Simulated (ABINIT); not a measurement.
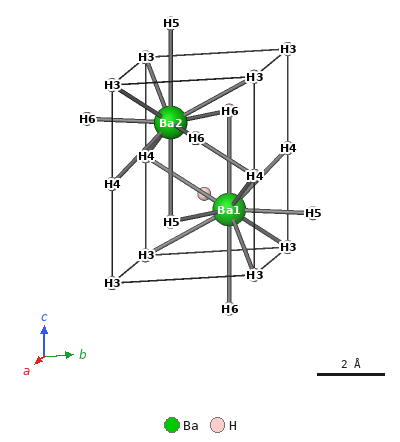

Fig. 1: The structure (ball-and-stick view of the cell of the calculation, seen slightly off an axis; bonded neighbours outside the cell are drawn too; atoms are numbered from 1 in the order of the input).

# G0W0 calculation, with input and output: BaH2 (part 1 of 3)

The run: G0W0 calculation of BaH2 (6 atoms in the cell). Method and program: Kohn-Sham DFT of a periodic cell, PBEsol, PseudoDojo NC SR PBEsol v0.4.1 standard, G0W0, no spin polarisation (ABINIT 10.8.3).

The structure derives from a Materials Project entry.

Log:
```
.Version 10.8.3 of ABINIT
 DATASET    1 : space group P6_3/m m c (#194); Bravais hP (primitive hexag.)
================================================================================
 Values of the parameters that define the memory need for DATASET  1.
     intxc =       0    ionmov =       0      iscf =       7    lmnmax =       6
     lnmax =       6     mgfft =      60  mpssoang =       3    mqgrid =    3001
     natom =       6  nloc_mem =       1    nspden =       1   nspinor =       1
    nsppol =       1      nsym =      24    n1xccc =    2501    ntypat =       2
    occopt =       1   xclevel =       2
       mpw =        6107          nfft =      121500          nkpt =           8
================================================================================
================================================================================

 DATASET    2 : space group P6_3/m m c (#194); Bravais hP (primitive hexag.)
================================================================================
 Values of the parameters that define the memory need for DATASET  2.
     intxc =       0    ionmov =       0      iscf =      -2    lmnmax =       6
     lnmax =       6     mgfft =      60  mpssoang =       3    mqgrid =    3001
     natom =       6  nloc_mem =       1    nspden =       1   nspinor =       1
    nsppol =       1      nsym =      24    n1xccc =    2501    ntypat =       2
    occopt =       1   xclevel =       2
       mpw =        6107          nfft =      121500          nkpt =           8
================================================================================
================================================================================

 DATASET    3 : space group P6_3/m m c (#194); Bravais hP (primitive hexag.)
================================================================================
 Values of the parameters that define the memory need for DATASET  3.
     intxc =       0    ionmov =       0      iscf =       7    lmnmax =       6
     lnmax =       6     mgfft =      48  mpssoang =       3    mqgrid =    3001
     natom =       6  nloc_mem =       1    nspden =       1   nspinor =       1
    nsppol =       1      nsym =      24    n1xccc =    2501    ntypat =       2
    occopt =       1   xclevel =       2
       mpw =        2804          nfft =       62208          nkpt =           8
================================================================================
================================================================================

 DATASET    4 : space group P6_3/m m c (#194); Bravais hP (primitive hexag.)
================================================================================
 Values of the parameters that define the memory need for DATASET  4.
     intxc =       0    ionmov =       0      iscf =       7    lmnmax =       6
     lnmax =       6     mgfft =      60  mpssoang =       3    mqgrid =    3001
     natom =       6  nloc_mem =       1    nspden =       1   nspinor =       1
    nsppol =       1      nsym =      24    n1xccc =    2501    ntypat =       2
    occopt =       1   xclevel =       2
       mpw =        6107          nfft =      121500          nkpt =           8
================================================================================
================================================================================

--------------------------------------------------------------------------------
------------- Echo of variables that govern the present computation ------------
--------------------------------------------------------------------------------
 -outvars: echo values of preprocessed input variables --------
            acell      8.4320053158E+00  8.4320053160E+00  1.1442844607E+01 Bohr
              amu      1.37327000E+02  1.00794000E+00
           diemac      6.00000000E+00
             ecut1     3.20000000E+01 Hartree
             ecut2     3.20000000E+01 Hartree
             ecut3     1.90000000E+01 Hartree
             ecut4     3.20000000E+01 Hartree
          ecuteps1     0.00000000E+00 Hartree
          ecuteps2     0.00000000E+00 Hartree
          ecuteps3     5.00000000E+00 Hartree
          ecuteps4     5.00000000E+00 Hartree
         ecutsigx1     0.00000000E+00 Hartree
         ecutsigx2     0.00000000E+00 Hartree
         ecutsigx3     0.00000000E+00 Hartree
         ecutsigx4     3.20000000E+01 Hartree
          ecutwfn1     0.00000000E+00 Hartree
          ecutwfn2     0.00000000E+00 Hartree
          ecutwfn3     1.90000000E+01 Hartree
          ecutwfn4     3.20000000E+01 Hartree
           getden1          0
           getden2          1
           getden3          0
           getden4          0
           getscr1          0
           getscr2          0
           getscr3          0
           getscr4          3
           getwfk1          0
           getwfk2          0
           getwfk3          2
           getwfk4          2
           gwcomp1          0
           gwcomp2          0
           gwcomp3          1
           gwcomp4          1
             iscf1          7
             iscf2         -2
             iscf3          7
             iscf4          7
              ixc     -116133
           jdtset        1    2    3    4
         kptrlatt        4    0    0      0    4    0      0    0    3
          kptrlen      3.37280213E+01
            natom           6
            nband1         12
            nband2        154
            nband3        140
            nband4        140
           nbdbuf1          0
           nbdbuf2         14
           nbdbuf3          0
           nbdbuf4          0
           ndtset           4
            ngfft1         45      45      60
            ngfft2         45      45      60
            ngfft3         36      36      48
            ngfft4         45      45      60
             nkpt           8
           npweps1          0
           npweps2          0
           npweps3        377
           npweps4        377
          npwsigx1          0
          npwsigx2          0
          npwsigx3          0
          npwsigx4       6089
            nstep1         80
            nstep2        120
            nstep3         80
            nstep4         80
             nsym          24
           ntypat           2
        optdriver1          0
        optdriver2          0
        optdriver3          3
        optdriver4          4
           prtden1          1
           prtden2          0
           prtden3          1
           prtden4          1
        prtebands           0
           prteig           0
            prtwf1          0
            prtwf2          1
            prtwf3          1
            prtwf4          1
            rprim      1.0000000000E+00  0.0000000000E+00  0.0000000000E+00
                      -5.0000000000E-01  8.6602540380E-01  0.0000000000E+00
                       0.0000000000E+00  0.0000000000E+00  1.0000000000E+00
          spgroup         194
           tolvrs1     1.00000000E-12
           tolvrs2     0.00000000E+00
           tolvrs3     0.00000000E+00
           tolvrs4     0.00000000E+00
           tolwfr1     0.00000000E+00
           tolwfr2     1.00000000E-12
           tolwfr3     0.00000000E+00
           tolwfr4     0.00000000E+00
            typat      1  1  2  2  2  2
           xangst     -3.3332985544E-11  2.5761513652E+00  1.5138231475E+00
                       2.2310125261E+00  1.2880756826E+00  4.5414694425E+00
                       0.0000000000E+00  0.0000000000E+00  0.0000000000E+00
                       0.0000000000E+00  0.0000000000E+00  3.0276462950E+00
                       2.2310125261E+00  1.2880756826E+00  1.5138231475E+00
                      -3.3332985544E-11  2.5761513652E+00  4.5414694425E+00
            xcart     -6.2990213638E-11  4.8682205391E+00  2.8607111518E+00
                       4.2160026579E+00  2.4341102695E+00  8.5821334555E+00
                       0.0000000000E+00  0.0000000000E+00  0.0000000000E+00
                       0.0000000000E+00  0.0000000000E+00  5.7214223037E+00
                       4.2160026579E+00  2.4341102695E+00  2.8607111518E+00
                      -6.2990213638E-11  4.8682205391E+00  8.5821334555E+00
             xred      3.3333333333E-01  6.6666666667E-01  2.5000000000E-01
                       6.6666666667E-01  3.3333333333E-01  7.5000000000E-01
                       0.0000000000E+00  0.0000000000E+00  0.0000000000E+00
                       0.0000000000E+00  0.0000000000E+00  5.0000000000E-01
                       6.6666666667E-01  3.3333333333E-01  2.5000000000E-01
                       3.3333333333E-01  6.6666666667E-01  7.5000000000E-01
            znucl       56.00000    1.00000

================================================================================

 chkinp: Checking input parameters for consistency, jdtset=   1.

 chkinp: Checking input parameters for consistency, jdtset=   2.

 chkinp: Checking input parameters for consistency, jdtset=   3.

 chkinp: Checking input parameters for consistency, jdtset=   4.

================================================================================
== DATASET  1 ==================================================================

--- !DatasetInfo
iteration_state: {dtset: 1, }
dimensions: {natom: 6, nkpt: 8, mband: 12, nsppol: 1, nspinor: 1, nspden: 1, mpw: 6107, }
cutoff_energies: {ecut:  32.0, pawecutdg:  -1.0, }
electrons: {nelect:   2.40000000E+01, charge:   0.00000000E+00, occopt:   1.00000000E+00, tsmear:   1.00000000E-02, }
meta: {optdriver: 0, ionmov: 0, optcell: 0, iscf: 7, paral_kgb: 0, }
...

 Real(R)+Recip(G) space primitive vectors, cartesian coordinates (Bohr,Bohr^-1):
 R(1)=  8.4320053  0.0000000  0.0000000  G(1)=  0.1185958  0.0684713  0.0000000
 R(2)= -4.2160027  7.3023308  0.0000000  G(2)=  0.0000000  0.1369426  0.0000000
 R(3)=  0.0000000  0.0000000 11.4428446  G(3)=  0.0000000  0.0000000  0.0873909
 Unit cell volume ucvol=  7.0457361E+02 bohr^3
 Angles (23,13,12)=  9.00000000E+01  9.00000000E+01  1.20000000E+02 degrees

 getcut: wavevector=  0.0000  0.0000  0.0000  ngfft=  45  45  60
         ecut(hartree)=     32.000   => boxcut(ratio)=   2.04919

--- Pseudopotential description ------------------------------------------------
- pspini: atom type   1  psp file is ./Ba.upf
  56.00000  10.00000  180301                  znucl, zion, pspdat
12 -116133 2 -1 1936                          pspcod,pspxc,lmax,lloc,mmax
     nproj     2     2     2

- pspini: atom type   2  psp file is ./H.upf
   1.00000   1.00000  180301                  znucl, zion, pspdat
12 -116133 1 -1 1180                          pspcod,pspxc,lmax,lloc,mmax
     nproj     2     1     0

   1.30012266E+03                                ecore*ucvol(ha*bohr**3)
--------------------------------------------------------------------------------

================================================================================

--- !BeginCycle
iteration_state: {dtset: 1, }
solver: {iscf: 7, nstep: 80, nline: 4, wfoptalg: 0, }
tolerances: {tolvrs: 1.00E-12, }
...

     iter   Etot(hartree)      deltaE(h)  residm     vres2
 ETOT  1  -58.548787329001    -5.855E+01 2.353E-02 2.043E+02
 ETOT  2  -58.595872987324    -4.709E-02 5.130E-07 5.395E+00
 ETOT  3  -58.597016138858    -1.143E-03 7.722E-06 1.390E-01
 ETOT  4  -58.597028000079    -1.186E-05 2.408E-07 1.220E-03
 ETOT  5  -58.597028129884    -1.298E-07 3.585E-09 1.231E-04
 ETOT  6  -58.597028139249    -9.365E-09 4.677E-10 1.862E-06
 ETOT  7  -58.597028139454    -2.053E-10 4.786E-12 7.985E-08
 ETOT  8  -58.597028139461    -6.679E-12 2.058E-13 8.305E-10
 ETOT  9  -58.597028139461    -5.542E-13 1.771E-15 2.913E-12
 ETOT 10  -58.597028139461     9.948E-14 4.466E-18 1.459E-14

 At SCF step   10       vres2   =  1.46E-14 < tolvrs=  1.00E-12 =>converged.

 Cartesian components of stress tensor (hartree/bohr^3)
  sigma(1 1)=  6.99753029E-05  sigma(3 2)=  0.00000000E+00
  sigma(2 2)=  6.99753027E-05  sigma(3 1)=  0.00000000E+00
  sigma(3 3)=  6.83969670E-05  sigma(2 1)=  3.47924548E-14

--- !ResultsGS
iteration_state: {dtset: 1, }
comment   : Summary of ground state results
lattice_vectors:
- [  8.4320053,   0.0000000,   0.0000000, ]
- [ -4.2160027,   7.3023308,   0.0000000, ]
- [  0.0000000,   0.0000000,  11.4428446, ]
lattice_lengths: [   8.43201,    8.43201,   11.44284, ]
lattice_angles: [ 90.000,  90.000, 120.000, ] # degrees, (23, 13, 12)
lattice_volume:   7.0457361E+02
convergence: {deltae:  9.948E-14, res2:  1.459E-14, residm:  4.466E-18, diffor: null, }
etotal    :  -5.85970281E+01
entropy   :   0.00000000E+00
fermie    :   1.51909066E-01
cartesian_stress_tensor: # hartree/bohr^3
- [  6.99753029E-05,   3.47924548E-14,   0.00000000E+00, ]
- [  3.47924548E-14,   6.99753027E-05,   0.00000000E+00, ]
- [  0.00000000E+00,   0.00000000E+00,   6.83969670E-05, ]
pressure_GPa:  -2.0433E+00
xred      :
- [  3.3333E-01,   6.6667E-01,   2.5000E-01, Ba]
- [  6.6667E-01,   3.3333E-01,   7.5000E-01, Ba]
- [  0.0000E+00,   0.0000E+00,   0.0000E+00,  H]
- [  0.0000E+00,   0.0000E+00,   5.0000E-01,  H]
- [  6.6667E-01,   3.3333E-01,   2.5000E-01,  H]
- [  3.3333E-01,   6.6667E-01,   7.5000E-01,  H]
cartesian_forces: # hartree/bohr
- [  7.45117990E-29,   4.30194072E-29,   9.19189744E-32, ]
- [  7.45117990E-29,   4.30194072E-29,  -9.19189744E-32, ]
- [  1.06445427E-29,   6.14562960E-30,  -0.00000000E+00, ]
- [  1.06445427E-29,   6.14562960E-30,  -0.00000000E+00, ]
- [  1.38379055E-28,   6.14562960E-30,  -0.00000000E+00, ]
- [ -3.08691739E-28,  -1.04475703E-28,  -0.00000000E+00, ]
force_length_stats: {min:   1.22912592E-29, max:   3.25892255E-28, mean:   1.10177993E-28, }
...

 Integrated electronic density in atomic spheres:
```

Time and hardware: the ABINIT run behind this (6 atoms in its input) needed 2.8 min on 4 MPI ranks of Arm Neoverse V1. Launch command: `mpirun --bind-to none -np 4 abinit run.abi > log 2>&1`. The host was shared with other jobs, which can slow a run.
